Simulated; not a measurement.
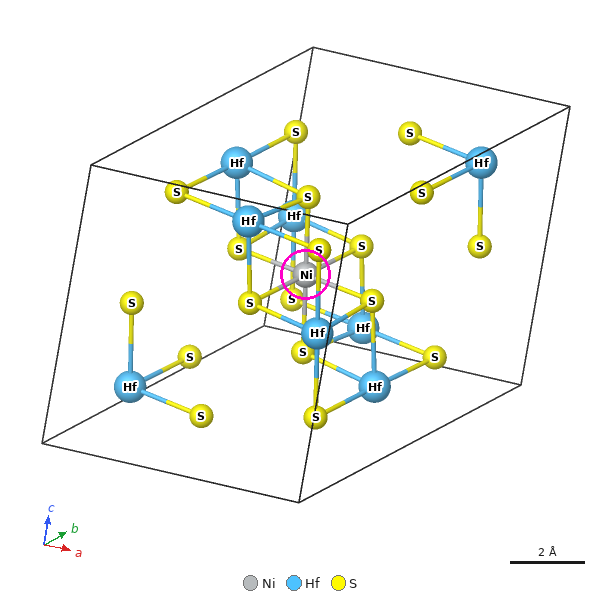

Ball-and-stick model, viewed from a general direction. Thin lines show the supercell, with boundary atoms drawn in all their periodic places. The host is HfS2, in a cell of 27 sites, and the cell is neutral. A ring marks the defect's site.

Q: Name the defect and give its surroundings.

A: Nickel on a hafnium site (a substitutional impurity). It is bonded to six S in an octahedral arrangement at about 2.4 Å. Some metal-metal contacts may not be counted.

Electronic-structure method: DFT PBE+D3(BJ), scalar-relativistic, plane waves, PAW. Parameters: a basis cut at 420 eV, 2×2×2 k-mesh, Gaussian smearing of 0.01 eV, collinear spins.

Q: Is the defect spin-polarised?

A: No net moment in this solution.

The atoms were relaxed in the host's cell with DFT PBE+D3(BJ), scalar-relativistic, plane waves, PAW.

The PBE+D3(BJ) relaxation behind this (27 atoms in its input) needed 2.2 min of wall time on 4 threads of Arm Neoverse V2, with a peak memory of 2.6 GiB. The machine was shared with other jobs. The program was a development build.
